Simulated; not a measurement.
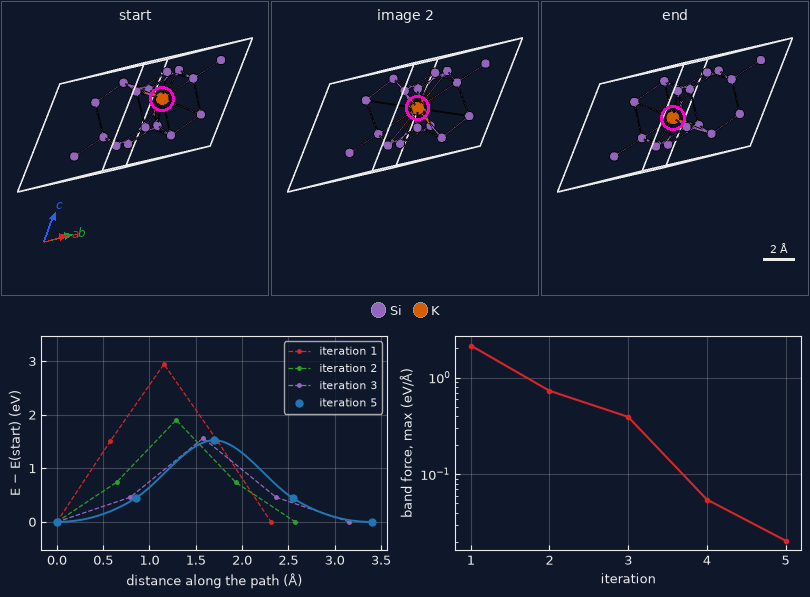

A nudged-elastic-band calculation for a defect cell of composition KSi16 (cell charge +1) (17 atoms in the cell). Images are numbered from 0 (start) to 4 (end). The plot follows the band through its iterations. The picture is a ball-and-stick view of the reduced simulation cell (origin moved), seen from a free direction. The moving atom is ringed, with any periodic copies. Lengths and directions refer to the drawn axes. Bonds to atoms that aren't drawn are left out.

Theory: DFT PBEsol, scalar-relativistic, plane waves, PAW.

The input:
```yaml
crystal:
  lattice:
    - [0.0, 5.4338342752, -5.4338342752]
    - [5.4338342752, 5.4338342752, 0.0]
    - [5.4338342752, 0.0, -5.4338342752]
  atoms:
    - { symbol: Si, position: [0.1312643542, 0.1312766221, 0.1312796975] }
    - { symbol: Si, position: [0.1312376338, 0.6043249346, 0.1312784968] }
    - { symbol: Si, position: [0.60426612, 0.1312796706, 0.1312859524] }
    - { symbol: Si, position: [0.6250150141, 0.6250143046, 0.1230514834] }
    - { symbol: Si, position: [0.131228969, 0.1312620441, 0.604354975] }
    - { symbol: Si, position: [0.123122474, 0.6249930398, 0.6249950543] }
    - { symbol: Si, position: [0.6250100138, 0.1230694003, 0.6250049457] }
    - { symbol: Si, position: [0.6249899862, 0.6250069602, 0.6250085319] }
    - { symbol: Si, position: [0.2563998029, 0.7426724433, 0.2563771015] }
    - { symbol: Si, position: [0.249482907, 0.249545419, 0.2495771941] }
    - { symbol: Si, position: [0.7426280973, 0.7426791319, 0.256388703] }
    - { symbol: Si, position: [0.7426486297, 0.2564007779, 0.2563910323] }
    - { symbol: Si, position: [0.2563697477, 0.7426724154, 0.7426863012] }
    - { symbol: Si, position: [0.2563935067, 0.2563741062, 0.7426800309] }
    - { symbol: Si, position: [0.7495643964, 0.7495085951, 0.7494938719] }
    - { symbol: Si, position: [0.7426261159, 0.2563858223, 0.7426891162] }
    - { symbol: K, position: [-0.0005104721, -0.0004594915, -0.0004367605] }
total_charge: 1
basis:
  ecutwfc: 420
  xc_grid: 2
kpoints:
  mp_grid: { grid: [3, 3, 3], shift: [0.0, 0.0, 0.0] }
hamiltonian:
  xc: pbesol
scf:
  occupations: { method: gaussian, width: 0.02 }
output:
  forces: true
neb:
  images: 3
  f_tol: 0.05
  max_iterations: 70
  order_check: false
  final_atoms:
    - { symbol: Si, position: [0.1255061281, 0.1235668634, 0.1254914049] }
    - { symbol: Si, position: [0.1323136988, 0.6167284642, 0.1323275846] }
    - { symbol: Si, position: [0.6186228985, 0.1304493477, 0.1323275567] }
    - { symbol: Si, position: [0.618611297, 0.6166959323, 0.1323208681] }
    - { symbol: Si, position: [0.1323199691, 0.1304476438, 0.6186258938] }
    - { symbol: Si, position: [0.1323108838, 0.6167010544, 0.6186141777] }
    - { symbol: Si, position: [0.6186089677, 0.1304404399, 0.6185992221] }
    - { symbol: Si, position: [0.6254228059, 0.6236055201, 0.625454581] }
    - { symbol: Si, position: [0.2499914681, 0.7500054783, 0.2499930398] }
    - { symbol: Si, position: [0.2500049457, 0.2481105681, 0.2500069602] }
    - { symbol: Si, position: [0.7437215032, 0.7418410652, 0.2706750654] }
    - { symbol: Si, position: [0.7519485166, 0.2480808021, 0.2499856954] }
    - { symbol: Si, position: [0.270645025, 0.7418459881, 0.7437379559] }
    - { symbol: Si, position: [0.2499950543, 0.2480843598, 0.7519305997] }
    - { symbol: Si, position: [0.7437140476, 0.741831743, 0.7437203294] }
    - { symbol: Si, position: [0.7437203025, 0.2688206738, 0.7437233779] }
    - { symbol: K, position: [-0.1245632395, -0.126406724, -0.1245405085] }
```

Launched with:
```bash
dft run input.yaml --threads 4 --pin off --max-ram 10240MiB --backend cpu --events-out ev --progress --plain --runs-dir out
```

> Did the band converge, and can the barrier be trusted?

The run is converged, with reservations. The band converged in 5 iterations. The largest component of the band force went from 2.1 to 0.021 eV/Å. The climbing image converged on the top of the path. Its curvatures weren't checked. The first iteration put the highest image at 2.94 eV. The barrier is about 1.52 eV in both directions, with image 2 at the top; the ends have the same energy.

Limits of the set-up: the periodic images lie only 7.7 Å apart, so the values are limited by the cell's size; the cell is charged, on a uniform background, and energies carry no finite-size correction.

The PBEsol path search behind this (17 atoms in its input) took 45 s of wall time on 4 threads of AMD EPYC 9R45 (Zen 5), with a peak memory of 1.5 GiB. The host was shared with other jobs. The program was a development build.
